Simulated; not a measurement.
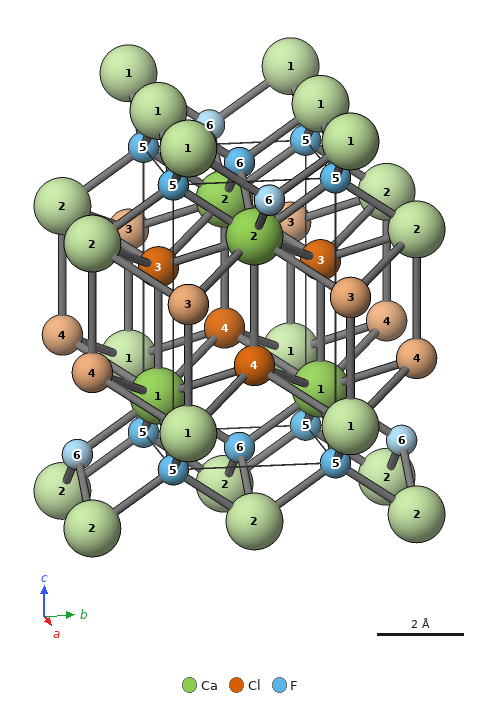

*The structure (ball-and-stick view of the cell of the calculation, seen slightly off an axis; neighbours outside the cell are drawn fainter; atoms are numbered from 1 in the order of the input). An atom can appear more than once, as a periodic image.*

## Band-structure calculation, with input and output: CaClF (part 1 of 2)

The run: band-structure calculation of CaClF (Pmmn, 6 atoms in the cell). Method and program: DFT, PBE, plane waves, PAW, no spin polarisation.

The structure derives from an entry of the Crystallography Open Database. The geometry comes from this level: r2SCAN (a point of a series of strains). It belongs to a series of runs on one base structure; here: uniaxial_x strain -0.8%. Figures and captions count atoms from 1; the log counts them from 0 in places.

### Input
```yaml
crystal:
  lattice:
    - [3.835798143, 0.0, 0.0]
    - [0.0, 3.8671218298, 0.0]
    - [0.0, 0.0, 6.8726885097]
  atoms:
    - { symbol: Ca, position: [0.5, 0.0, 0.1936286957] }
    - { symbol: Ca, position: [0.0, 0.5, 0.8063713043] }
    - { symbol: Cl, position: [0.5, 0.0, 0.6462012812] }
    - { symbol: Cl, position: [0.0, 0.5, 0.3537987188] }
    - { symbol: F, position: [0.0, 0.0, 3.60271e-05] }
    - { symbol: F, position: [0.5, 0.5, -3.60271e-05] }
kpoints:
  mp_grid: { grid: [6, 6, 4] }
  band_path:
    path:
      - [0.0, 0.0, 0.0]
      - [0.0, 0.5, 0.0]
      - [0.5, 0.5, 0.0]
      - [0.0, 0.0, 0.5]
      - [0.0, 0.5, 0.5]
      - [0.5, 0.5, 0.5]
      - [-0.114583, -0.114583, 0.0]
    npoints: 1
hamiltonian:
  xc: pbe
scf:
  occupations: { method: fermi_dirac, width: 0.02 }
  n_extra_bands: 5
output:
  forces: true
  stress: true
  eigenvalues: true
  write_density: true
  write_potential: true
  elf: true
  volumetric_format: npy
```

Run as:
```bash
dft run input.yaml --threads 4 --pin off --max-ram 4608MiB --backend cpu --events-out ev --progress --plain --runs-dir out
```

### Output
```
scf.n_extra_bands = 5 over 24 filled bands (N_el = 48.0): the run solves 29 bands
Engine: dft, aarch64-unknown-linux-gnu
Pseudopotentials: kind: paw
Pseudopotential: Ca, paw, valence charge 10, recommended cutoff 420 eV (normal), Ca.paw
Pseudopotential: Cl, paw, valence charge 7, recommended cutoff 420 eV (normal), Cl.paw
Pseudopotential: F, paw, valence charge 7, recommended cutoff 420 eV (normal), F.paw
Functional definition: PBE
  parameter kappa = 0.804
  parameter beta = 0.06672455060314922
  exchange = pbe_x(kappa = kappa, mu = beta*pi^2/3)
  correlation = pbe_c(beta = beta)
Crystal: 6 atoms, lattice volume = 101.946 Å³
Basis set: ecut = 420 eV, 2011 PW (Γ), exchange–correlation on 54×54×96 points (8 copies of the dense FFT grid, shifted against one another)
Bands: 29, of which v1, the nominal top of the filled ones, is band 24 counted from 1 (23 counted from 0)
Symmetry: 8 space group operations
Space group: Pmmn (ITA 59), of the structure as read, at distance tolerance 4.7e-5 Å
k-points: 48 of 144
Non-local potential: Ca, projectors of the file, l = 0: 3, l = 1: 2, l = 2: 2
Non-local potential: Cl, projectors of the file, l = 0: 2, l = 1: 2, l = 2: 2
Non-local potential: F, projectors of the file, l = 0: 2, l = 1: 2, l = 2: 1
PAW form: soft (Blöchl's): semilocal exchange-correlation on the pseudo side does not see the compensation charge
PAW one-centre angular grid: Ca, 110 points (default); XC on 64 Gauss nodes
PAW one-centre angular grid: Cl, 110 points (default); XC on 64 Gauss nodes
PAW one-centre angular grid: F, 110 points (default); XC on 64 Gauss nodes
Initial density: superposition of atomic densities (neutral atoms: chi_scale 0, normalization atom), corrected by the library's trained network
Initial wavefunctions: pseudopotential atomic-orbital guess
Functional: x = pbe(κ = 0.804, μ = 0.2195149727645171), c = pbe(β = 0.06672455060314922)
SCF iter   1: F=—  HF=-7422.818095 eV  |F-HF|=—  |Δ(HF+E_count)|=         —  Δρ=7.35e-4  dr2=3.10e-4  ethr=1.77e-3  ⟨swp⟩=8.8  Hψ=7479  notcnv=0
preconditioner: auto → Resta (q_TF=auto, 2.406 Å⁻¹)  ε∞=3.2  [insulator: Δε(μ)=5.665 eV  Ē_g=16.515 eV  σ=0.020 eV  W_gap=1.00  n_scr=20 (ndim 8)  ℏωp=24.4 eV  f_vac=0.000  D(μ)=0.00/eV (n_scr^D=0)  ε∞_Penn≈3.2]
SCF iter   2: F=—  HF=-7422.818939 eV  |F-HF|=—  |Δ(HF+E_count)|=   8.44e-4  Δρ=4.54e-4  dr2=1.34e-4  ethr=6.45e-7  ⟨swp⟩=2.3  Hψ=3172  notcnv=0  defer=16
SCF iter   3: F=—  HF=-7422.819166 eV  |F-HF|=—  |Δ(HF+E_count)|=   2.26e-4  Δρ=3.06e-4  dr2=5.37e-5  ethr=2.80e-7  ⟨swp⟩=2.0  Hψ=2400  notcnv=0  defer=16
SCF iter   4: F=—  HF=-7422.819132 eV  |F-HF|=—  |Δ(HF+E_count)|=   3.33e-5  Δρ=5.16e-5  dr2=2.39e-6  ethr=1.12e-7  ⟨swp⟩=2.1  Hψ=2293  notcnv=0  defer=16
SCF iter   5: F=—  HF=-7422.819134 eV  |F-HF|=—  |Δ(HF+E_count)|=   1.97e-6  Δρ=2.92e-5  dr2=6.61e-7  ethr=4.97e-9  ⟨swp⟩=2.5  Hψ=2296  notcnv=0  defer=16
SCF iter   6: F=-7422.819134 eV  HF=-7422.819134 eV  |F-HF|=1.25e-8  |Δ(HF+E_count)|=   6.27e-8  Δρ=4.57e-6  dr2=1.83e-8  ethr=2.08e-10  ⟨swp⟩=10.0  Hψ=10188  notcnv=0
SCF 1 converged in 6 iterations: F = -7422.819134 eV  dr2 = 1.83e-8
  greatest PAW one-centre occupation: 0.995 electrons in one spin orbital (limit 2), on the Ca atom at site 1 (counted from 0), in its partial waves of l = 0
```

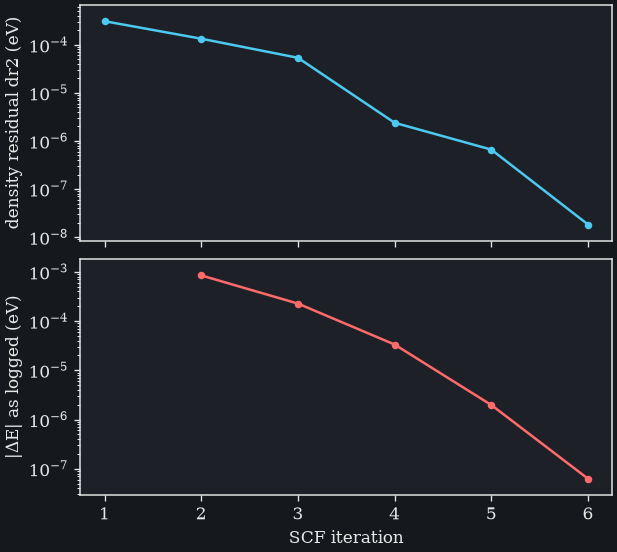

*Convergence of the self-consistent field: density residual dr2 and size of the energy change against the SCF iteration.*

The residual falls at every step.

```
NSCF: frozen V_eff on 7 k-points
SCF converged after 6 iterations
Free energy (F): -7422.819134 eV
Harris-Foulkes:  -7422.819134 eV  (|F-HF|=1.25e-8)
Internal energy: -7422.819134 eV  (E = F + TS)
E sigma→0 (E₀):  -7422.819134 eV
Fermi energy:    7.743834 eV
--- Per-component energies (eV) ---
  E_band       = -325.614965
  E_kinetic    = 1296.729011
  E_local      = -3261.962186  (includes V_loc(G=0)·N_el)
  E_nonlocal   = 330.381840
  E_hartree    = 1180.592297
  E_xc         = -652.688723
  E_vxc        = -796.781707  (∫ρ·V_xc dr)
  E_paw        = -3436.586701  (= ΣΔE_a)
  E_vpaw       = -255.174345  (= ΣTr[D̂ρ^β])
  E_aug_tail   = 0.004293  (compensation charges beyond the density's cutoff)
  E_ewald      = -2879.288965
  E_smearing   = -0.000000  (= −TS)
  E_closure    = 0.000000  (closes the sum)
  Σ components = -7422.819134   (vs F -7422.819134, Δ=0.00e0)
--- Forces (eV/Å), atoms counted from 1 ---
  atom   1  Ca     0.00000000     0.00000000     0.11713147
  atom   2  Ca     0.00000000     0.00000000    -0.11713147
  atom   3  Cl     0.00000000     0.00000000    -0.07726404
  atom   4  Cl     0.00000000     0.00000000     0.07726404
  atom   5  F      0.00000000     0.00000000     0.00038142
  atom   6  F      0.00000000     0.00000000    -0.00038142
  max |Σ_I F_I| component: 5.42e-20 eV/Å
--- Stress (GPa, compression-positive) ---
        3.013702       0.000000       0.000000
        0.000000       2.427388       0.000000
        0.000000       0.000000       2.450130
  P = ⅓ Tr σ = 2.6304 GPa (26.304 kbar)
--- Band table (eV; the first three rows and the last of 48) ---
  k-point 0: bands = ["-33.0504", "-33.0249", "-16.8936", "-16.0395", "-14.0533", "-14.0517", "-14.0166", "-13.9921", "-13.9918", "-13.6464", "-8.1582", "-7.5684", "1.3674", "1.3846", "1.3925", "1.9896", "2.9161", "2.9394", "3.2141", "3.8111", "3.8658", "4.8360", "4.8723", "4.8812", "10.5497", "11.3699", "11.4616", "11.9729", "12.1171"]
  k-point 1: bands = ["-33.0503", "-33.0251", "-16.8936", "-16.0395", "-14.0525", "-14.0510", "-14.0287", "-13.9929", "-13.9925", "-13.6327", "-8.1748", "-7.5486", "1.3102", "1.3666", "1.3841", "1.9879", "2.8922", "2.9139", "3.4375", "3.8608", "3.9142", "4.6333", "4.8172", "4.8528", "10.7213", "11.7393", "11.7944", "11.8618", "12.0109"]
  k-point 2: bands = ["-33.0501", "-33.0253", "-16.8935", "-16.0395", "-14.0518", "-14.0503", "-14.0401", "-13.9936", "-13.9932", "-13.6199", "-8.1905", "-7.5296", "1.2358", "1.3660", "1.3832", "1.9861", "2.8704", "2.8906", "3.7958", "3.9102", "3.9627", "4.2480", "4.7967", "4.8316", "11.0316", "11.4658", "12.0590", "12.0632", "12.3968"]
  k-point 47: bands = ["-33.0196", "-33.0196", "-16.7189", "-16.7189", "-14.0901", "-14.0901", "-14.0661", "-14.0661", "-13.5641", "-13.5641", "-7.6558", "-7.6558", "0.9421", "0.9421", "1.9338", "1.9338", "2.8834", "2.8834", "3.0848", "3.0848", "4.0699", "4.0699", "4.1766", "4.1766", "12.5175", "12.5175", "12.6497", "12.6497", "12.8927"]
```

### File bands.tsv
```
# k_distance	band_0	band_1	band_2	band_3	band_4	band_5	band_6	band_7	band_8	band_9	band_10	band_11	band_12	band_13	band_14	band_15	band_16	band_17	band_18	band_19	band_20	band_21	band_22	band_23	band_24	band_25	band_26	band_27	band_28
# fermi_ev = 7.743834
# lock_threshold_ev = 1e-6
# [0, 0, 0] at k_distance = 0.000000
# [0, 0.5, 0] at k_distance = 0.812385
# [0.5, 0.5, 0] at k_distance = 1.631405
# [0, 0, 0.5] at k_distance = 2.872257
# [0, 0.5, 0.5] at k_distance = 3.684642
# [0.5, 0.5, 0.5] at k_distance = 4.503661
# [-0.114583, -0.114583, 0] at k_distance = 5.993471
# levels_relative_to = fermi_ev
# free_energy_ev = -7422.819134
# largest_residual_norms_ev = 1.666e-4 1.660e-4 3.325e-4 4.318e-4 1.692e-4 9.511e-4 1.729e-4 2.390e-4 1.714e-4 2.286e-4 3.168e-4 3.856e-4 1.264e-3 1.381e-3 1.314e-3 1.397e-3 1.674e-3 1.427e-3 1.271e-3 1.483e-3 1.281e-3 1.582e-3 1.237e-3 1.377e-3 8.858e-4 6.627e-4 7.073e-4 1.390e-3 1.849e-3
0.000000	-40.794279	-40.768701	-24.637431	-23.783323	-21.797094	-21.795554	-21.760412	-21.735958	-21.735640	-21.390187	-15.902050	-15.312227	-6.376483	-6.359260	-6.351317	-5.754213	-4.827761	-4.804398	-4.529729	-3.932760	-3.878027	-2.907839	-2.871539	-2.862637	2.805817	3.626042	3.717812	4.229091	4.373235
0.812385	-40.772743	-40.772743	-24.370764	-24.370764	-21.802184	-21.802184	-21.753178	-21.753178	-21.456048	-21.456048	-15.445432	-15.445432	-6.216417	-6.216417	-5.712641	-5.712641	-5.702688	-5.702688	-4.521202	-4.521202	-3.445649	-3.445649	-3.164579	-3.164579	3.845080	3.845080	4.248859	4.248859	4.840770
1.631405	-40.763391	-40.763391	-24.463011	-24.463011	-21.831314	-21.831314	-21.808961	-21.808961	-21.310337	-21.310337	-15.408351	-15.408351	-6.716656	-6.716656	-5.666299	-5.666299	-5.155905	-5.155905	-4.659025	-4.659025	-3.663376	-3.663376	-3.491576	-3.491576	4.361397	4.361398	4.987300	4.987300	5.408935
2.872257	-40.793884	-40.769091	-24.637360	-23.783317	-21.795618	-21.794126	-21.783906	-21.737444	-21.737082	-21.363736	-15.934302	-15.273466	-6.508068	-6.377811	-6.360585	-5.757693	-4.873439	-4.853222	-3.948034	-3.833675	-3.781140	-3.495838	-2.947086	-2.912210	3.287811	3.721929	4.315141	4.319336	4.652956
3.684642	-40.772742	-40.772742	-24.371889	-24.371889	-21.787874	-21.787874	-21.753170	-21.753170	-21.470059	-21.470059	-15.440853	-15.440853	-6.039214	-6.039214	-5.891246	-5.891246	-5.712607	-5.712607	-4.719423	-4.719423	-3.424078	-3.424078	-2.960502	-2.960502	3.917037	3.917037	4.536613	4.536613	4.681410
4.503661	-40.763390	-40.763390	-24.462747	-24.462747	-21.833951	-21.833951	-21.809982	-21.809982	-21.307929	-21.307929	-15.399658	-15.399658	-6.801710	-6.801710	-5.810021	-5.810021	-4.860436	-4.860436	-4.659016	-4.659016	-3.673930	-3.673930	-3.567226	-3.567226	4.773634	4.773634	4.905835	4.905835	5.148894
5.993471	-40.790420	-40.768006	-24.616676	-23.887986	-21.819491	-21.769797	-21.753330	-21.747674	-21.714796	-21.356712	-15.835223	-15.302907	-6.435566	-6.323326	-6.180659	-5.759968	-5.170847	-4.786582	-4.369751	-4.112889	-3.884300	-3.235120	-2.960961	-2.853071	3.250078	3.847355	4.061824	4.428881	4.532817
```

The PBE single point behind this (6 atoms in its input) needed 3.2 s of wall time on 4 threads of Arm Neoverse V1, with a peak memory of 0.44 GiB. The host was shared with other jobs. The program was a development build.
